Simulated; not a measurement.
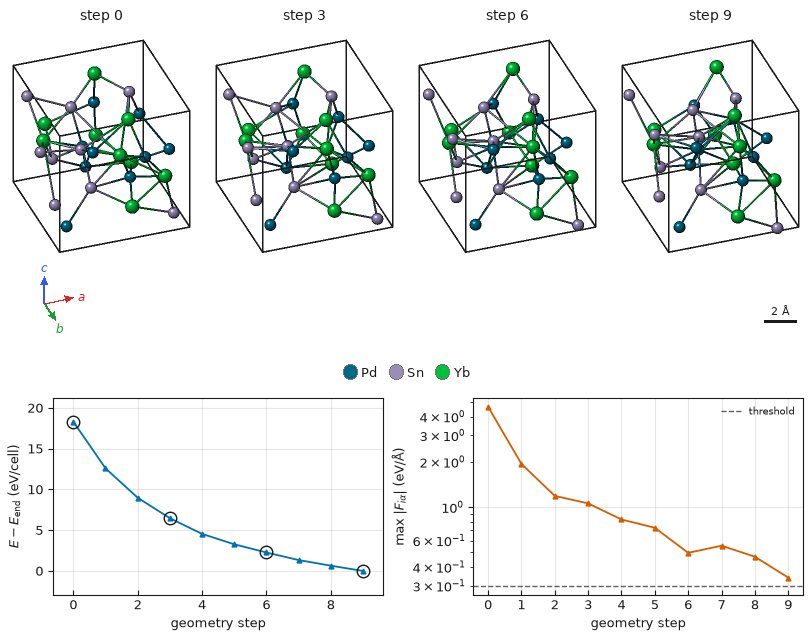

Frames of a relaxation of an amorphous cell of composition YbSnPd (coarse preliminary run), marked on the history of the run. The picture is a ball-and-stick view of the cell of the calculation, seen from a free direction.

All numbers below come from DFT PBE, scalar-relativistic, plane waves, PAW. Set-up: plane-wave cutoff 420 eV; k-point mesh 1 × 1 × 1; occupations gaussian; smearing width 0.1 eV; no spin polarisation; atoms relaxed in a fixed cell; force threshold 0.3 eV/Å; at most 10 steps.

Q: Describe the path.

A: The relaxation stopped without meeting its thresholds, so the last structure isn't shown to be converged. It used up its limit of 10 steps. The energy falls by 18.315 eV per cell of the calculation in 9 geometry steps. The largest force component goes from 4.7 to 0.34 eV/Å. The atom that moves furthest is a Sn atom (1.17 Å along [1 −1 2]). Largest moves by element: Sn 1.17 Å, Pd 1.10 Å, Yb 1.06 Å. The lattice vectors keep their values. Some distances before and after: Pd–Sn 4.680 → 2.766 Å, Sn–Yb 5.718 → 4.092 Å, Pd–Yb 4.719 → 3.121 Å, Sn–Yb 4.891 → 3.384 Å. New near contacts form: Pd–Pd (4.40 → 2.98 Å), Pd–Sn (3.63 → 2.78 Å), Pd–Sn (3.81 → 2.75 Å), Pd–Sn (4.68 → 2.77 Å). Bond angles that change, for instance: Yb–Sn–Yb 158.8° → 114.5°, Pd–Yb–Yb 123.3° → 166.4°, Sn–Pd–Yb 79.1° → 118.8°. Cost: 49 s on 8 threads of Arm Neoverse V1, with other jobs on the host, peak memory 1 GiB. From step 0 to 3: a Yb atom moves most (0.54 Å), energy −11.842 eV per cell of the calculation. From step 3 to 6: a Sn atom moves most (0.58 Å), energy −4.210 eV per cell of the calculation. From step 6 to 9: a Pd atom moves most (0.58 Å), energy −2.263 eV per cell of the calculation.

Limits of the set-up: 4f states are treated without a Hubbard U.
